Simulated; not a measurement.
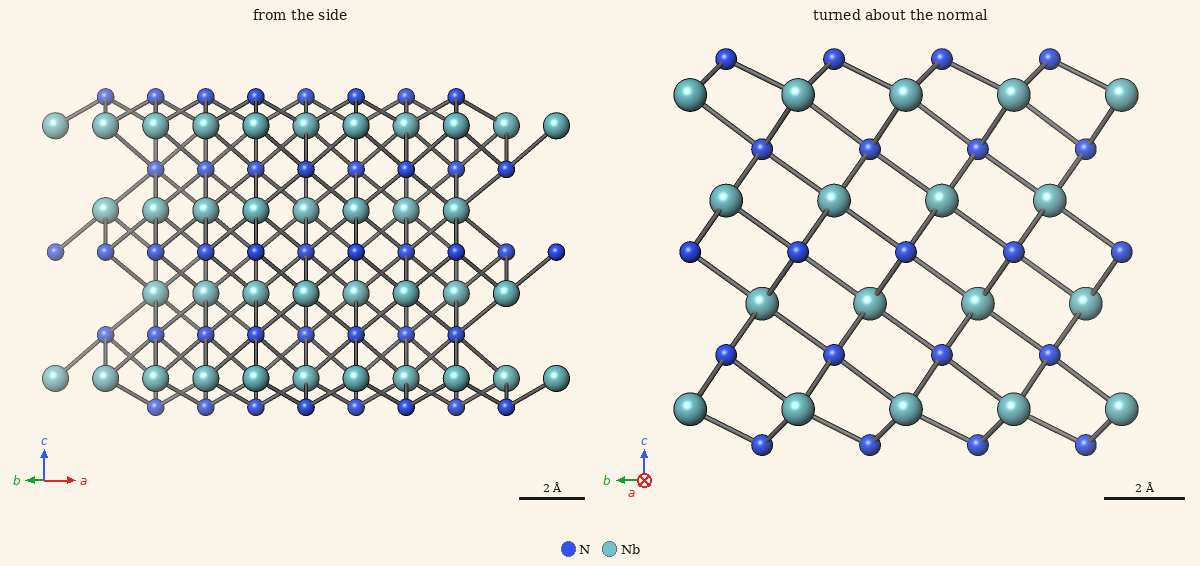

A ball-and-stick picture of a periodic slab, seen from the side and turned about the normal. The surface normal points up in side views; the vacuum is left out. 3×4 cells are drawn in the plane, with atoms at the edges repeated.

The cell holds 4 Nb, 5 N. The slab was cut from bulk NbN (Fm-3m).

Question: What do the upper and lower surfaces expose?

Answer: The top face ends in N, the bottom face in N. The two faces are alike.

Question: What is the thickness of the slab?

Answer: About 10 Å from the lowest to the highest atom.

Question: Count the planes and say what each contains, starting at the top.

Answer: Nine planes: N / Nb / N / Nb / N / Nb / N / Nb / N.

Question: On which plane does the slab lie?

Answer: (1 1 1).

Starting structure: a structure based on an entry of the Crystallography Open Database, from which, or from its relaxed cell, a slab was cut. The atoms were relaxed in a fixed cell with DFT PBE, scalar-relativistic, plane waves, PAW.

The PBE relaxation behind this (9 atoms in its input) needed 49 s of wall time on one thread of Intel Xeon 6975P-C (Granite Rapids), with a peak memory of 0.52 GiB. The host was shared with other jobs. The program was a development build.
